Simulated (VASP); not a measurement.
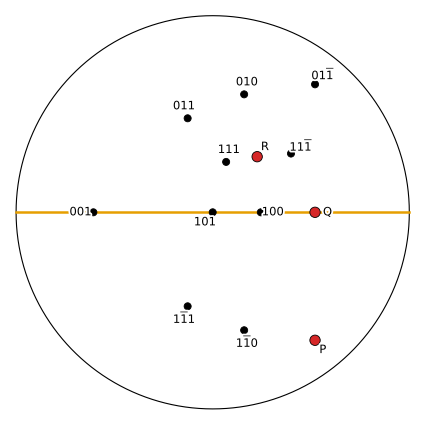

Stereographic projection of plane normals (upper hemisphere) centred on (1 0 1). Crystal: HfS2, a cell listed in the Materials Project, as set up for an electronic-structure calculation. All values are computed from the atomic coordinates in the standard setting (tolerance 0.002 Å).

a = 3.640 Å, b = 3.640 Å, c = 6.056 Å, α = 90.00°, β = 90.00°, γ = 120.00°.

> Index the poles marked P, Q, R.

P is (1 −1 −1), in four indices (1 −1 0 −1), 79.6° from the centre; Q is (1 0 −1), in four indices (1 0 −1 −1), 55.0° from the centre; R is (1 1 0), in four indices (1 1 −2 0), 39.8° from the centre.

> Which zone does the coloured great circle trace?

The zone [0 1 0]: its poles satisfy k = 0.

> What is the angle between the normals of (0 1 −1) and (1 0 1), and what are their d_hkl = 1/|g|?

79.6°; d = 2.796 Å and 2.796 Å.

Cost: the PBE single point behind this (3 atoms in its input) took 27 s of wall time on one MPI rank of Intel Xeon Platinum 8559C (Emerald Rapids). Command: `mpirun -np 1 vasp_std > vasp.out`. The host was shared with other jobs, which can slow a run.
